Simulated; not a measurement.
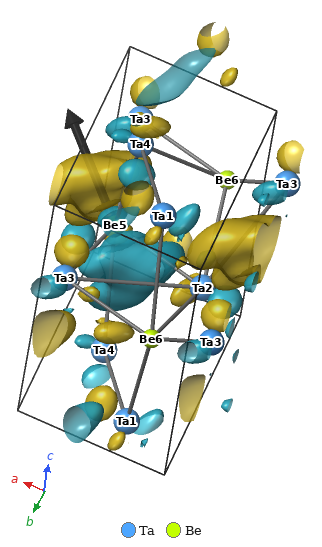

Ta2Be. Be5 was moved by 0.05 Å along [1 0 1] in the axes of the cell drawn (arrow, not to scale). Change of the density less the rigid motion of the neutral atom's own density: yellow surfaces at +0.003 and cyan ones at −0.003 e/Å³, in the cell of the calculation (origin moved) seen at an oblique angle.

Space group I4/mcm. The cell comes from a database of computed structures, not from a measurement.

Theory: DFT r2SCAN, scalar-relativistic, plane waves, PAW.

In a PAW calculation such maps are meaningful between the atoms, not at the nuclei.

The calculation's input:

```
crystal:
  lattice:
    - [-3.0094492606, 3.0094492606, 2.4511559022]
    - [3.0094492606, -3.0094492606, 2.4511559022]
    - [3.0094492606, 3.0094492606, -2.4511559022]
  atoms:
    - { symbol: Ta, position: [0.33979972, 0.16020028, 0.5] }
    - { symbol: Ta, position: [0.16020028, 0.66020028, 0.82040057] }
    - { symbol: Ta, position: [0.83979972, 0.33979972, 0.17959943] }
    - { symbol: Ta, position: [0.66020028, 0.83979972, 0.5] }
    - { symbol: Be, position: [0.7583071678, 0.75, 0.0083071678] }
    - { symbol: Be, position: [0.25, 0.25, 0.0] }
basis:
  ecutwfc: 500
  fft_grid_basis: typed
kpoints:
  mp_grid: { grid: [10, 10, 10] }
hamiltonian:
  xc: r2scan
scf:
  occupations: { method: gaussian, width: 0.05 }
output:
  forces: true
  stress: true
  eigenvalues: true
  bader: true
  write_density: true
  volumetric_format: npy
```

Run with:

```sh
dft run input.yaml --threads 2 --pin off --max-ram 4096MiB --backend cpu --events-out ev --progress --plain --runs-dir out
```

The picture shows the cell of the calculation (origin moved) (a = 4.91 Å, b = 4.91 Å, c = 4.91 Å, α = 104.42°, β = 104.42°, γ = 120.12°).

Q: How do the electrons respond beyond following the atom?

A: About 0.04 e is rearranged in the cell. Outside the cores the largest gain lies at the edge of the masked core of Be, and the largest loss lies there too, on other sides.

Q: How much does the computed force on the atom change?

A: The force on it changes by 0.52 eV/Å along the move, against it: a stiffness of about 10 eV/Å² for this sublattice shift.

Of two timed runs behind this (inputs of 6 atoms), the shorter took 59 s of wall time and the longer 2.2 min, on 2 threads of Arm Neoverse V1. The hosts were shared, and the program was a development build.
